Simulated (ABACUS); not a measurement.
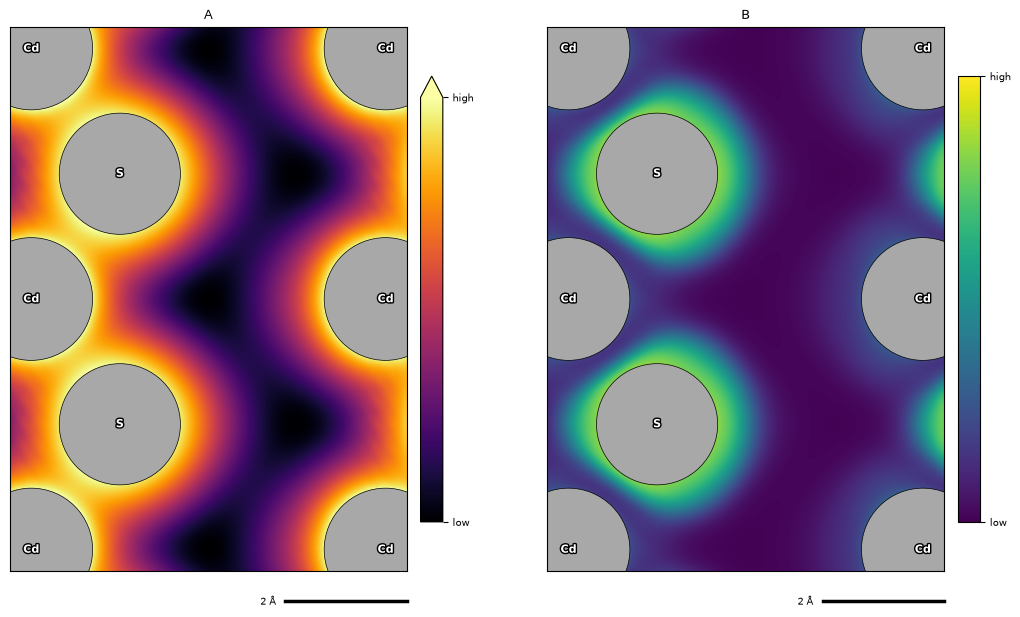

CdS: 2 fields on the (101) plane of the conventional cell, with unlabelled colour scales. Grey discs cover the atomic cores.

Space group F-43m.

The calculation used Kohn-Sham DFT of a periodic cell, PW91, SPMS ONCV 1.0 PBE (ABACUS).

Which field does each panel show? The fields are: electron localisation function and valence pseudo-density.

Answer. Panel A: valence pseudo-density. Panel B: electron localisation function. From the grid: Cd–S (2.53 Å): the density is about 0.42 e/Å³ at the midpoint; the ELF peaks at about 0.90 in the valence shell of S, 0.8 Å from its nucleus, and is about 0.35 at the midpoint.

Run time: the PW91 band structure behind this (2 atoms in its input) took 33 s of wall time on 4 MPI ranks of Intel Xeon Platinum 8259CL (Skylake/Cascade Lake). The host was shared, so the time is rough.
